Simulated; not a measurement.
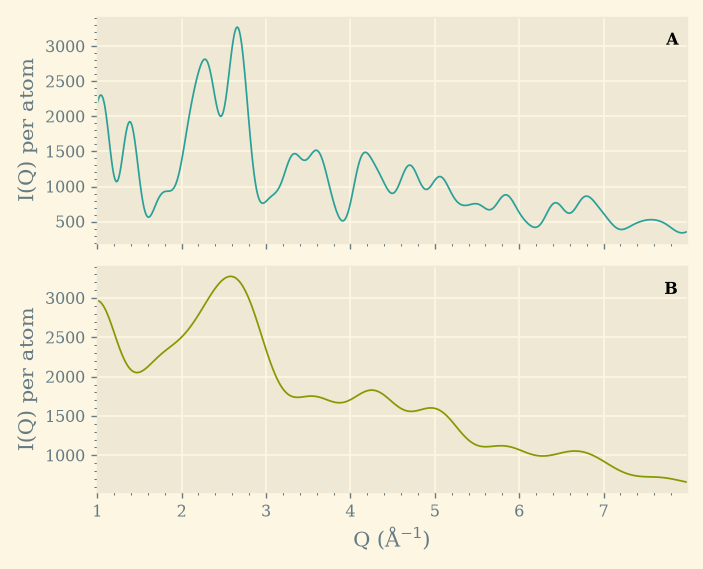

X-ray scattering of spheres cut from the crystal structure of ThBr₄ (I4_1/amd, a = 9.028 Å, b = 9.028 Å, c = 8.252 Å, α = 90.00°, β = 90.00°, γ = 90.00°), calculated atom by atom with the Debye equation (B = 0.5 Å², no relaxation of the surface). Basis of the simulation: coordinates from a relaxation with the program, DFT, PAW plane waves, pbe.

**The spheres are 10 and 28 Å across. Which curve is which?**

curve A: 28 Å (331 atoms); curve B: 10 Å (13 atoms). Peak widths go roughly as 2π/D, so the largest sphere has the sharpest peaks.

**Index the main peaks of the largest sphere.**

Q ≈ 1.39 Å⁻¹: 200; Q ≈ 2.28 Å⁻¹: 301 + 103; Q ≈ 2.66 Å⁻¹: 321 + 312 + 400; Q ≈ 3.59 Å⁻¹: 501/431 + 224 + 413.

Timing: the run behind this (10 atoms in its input) took 2.3 min of wall time on 2 threads of Arm Neoverse V1. The host was shared, so the time is rough. The program was a development build.
